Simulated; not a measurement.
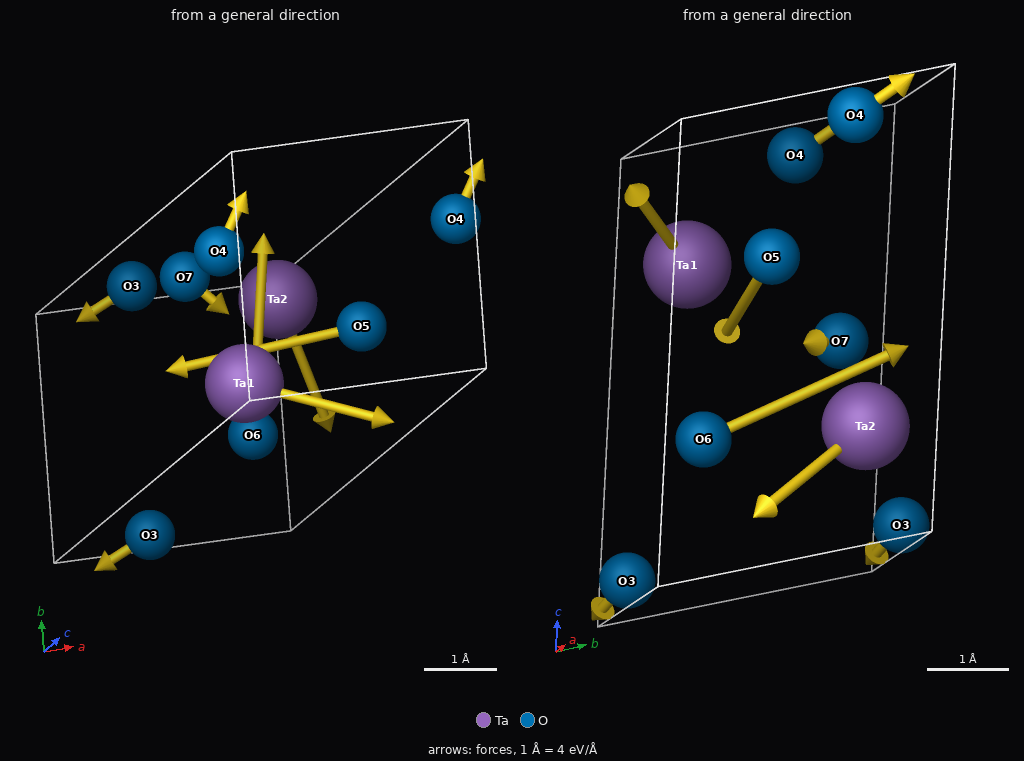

Shown here is a spheres-only view of the crystal, taken from two general directions. The lines enclose the simulation cell; boundary atoms appear with their images. The arrows are the computed forces on the atoms.

System: Ta₂O₅. Results below were computed with an electronic-structure code, DFT, PAW plane waves, r2SCAN; the settings were plane-wave cutoff 500 eV, a 7×7×4 grid in reciprocal space, Fermi-Dirac smearing of 0.1 eV, no spin polarisation.

### Are the forces small enough to call this converged?

No. The atoms still feel forces of up to about 10 eV/Å, far above a usual threshold of 0.01 to 0.03 eV/Å.

### Which atom is pushed hardest?

O5 and O6, about 10 eV/Å.

### What is the mean force per element?

Mean magnitudes: about Ta 6.7 eV/Å, O 5.3 eV/Å.

The picture shows a measured structure from the Crystallography Open Database; the geometry isn't optimised. The program was used for an electronic-structure calculation on it.

The run behind this (7 atoms in its input) took 2.2 min on one thread (processor not recorded). The program was a development build.
